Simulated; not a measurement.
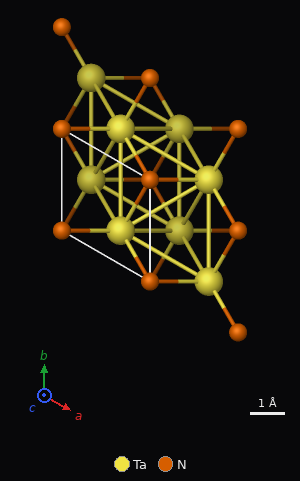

A crystal of Ta2N (P-3m1): the cell is strained along y alone, with the atoms kept at their fractional coordinates. x, y and z are the Cartesian axes of the input. The picture shows the reference cell. A ball-and-stick model of the cell of the calculation, repeated 2 × 2 × 1 with one cell outlined, seen along the c axis.

The calculation used DFT r2SCAN, scalar-relativistic, plane waves, PAW. Set-up: plane-wave cutoff 500 eV; k-point mesh 18 × 18 × 10; occupations gaussian; smearing width 0.15 eV; no spin polarisation. Energies (free energies at the smearing named) are counted from the relaxed crystal.

The input:
```yaml
crystal:
  lattice:
    - [3.0732975851, 0.0, 0.0]
    - [-1.5366487925, 2.6615537821, 0.0]
    - [0.0, 0.0, 4.8954311604]
  atoms:
    - { symbol: Ta, position: [0.6666666667, 0.3333333333, 0.7429737799] }
    - { symbol: Ta, position: [0.3333333333, 0.6666666667, 0.2570262201] }
    - { symbol: "N", position: [0.0, 0.0, 0.0] }
basis:
  ecutwfc: 500
kpoints:
  mp_grid: { grid: [18, 18, 10] }
hamiltonian:
  xc: r2scan
scf:
  occupations: { method: gaussian, width: 0.15 }
output:
  forces: true
  stress: true
  eigenvalues: true
  write_density: true
  write_potential: true
  elf: true
  volumetric_format: npy
```

Command:
```bash
dft run input.yaml --threads 1 --pin off --max-ram 2560MiB --backend cpu --events-out ev --progress --plain --runs-dir out
```

Q: Give the energy at each point (the strain: −0.020, −0.015, −0.010, 0.000, 0.005, 0.015, 0.020).

A:
```tsv
strain	energy change (meV/atom)
−0.020	8.5
−0.015	4.7
−0.010	2.1
0.000	0.0
0.005	0.5
0.015	4.4
0.020	7.7
```

Of the computed points the lowest is at the strain 0.00, 0.0 meV/atom. The end points stand at 8.5 meV/atom (−0.02) and 7.7 meV/atom (0.02). The curvature at zero strain, (1/V) d²E/dε², is about 490 GPa; it is C₂₂ with clamped ions. The distortion takes the space group from P-3m1 to C2/m. At the strain −0.02 the cell of the drawing goes b 3.073 → 3.027 Å, γ 120.0° → 120.5°.

Timing: 7 of the runs behind this (r2SCAN single point; inputs of 3 atoms) needed 76 s to 2.9 min of wall time each (median 2.3 min), on one thread of Intel Xeon at 2.5 GHz (Skylake/Cascade Lake). The hosts were shared with other jobs. The program was a development build.
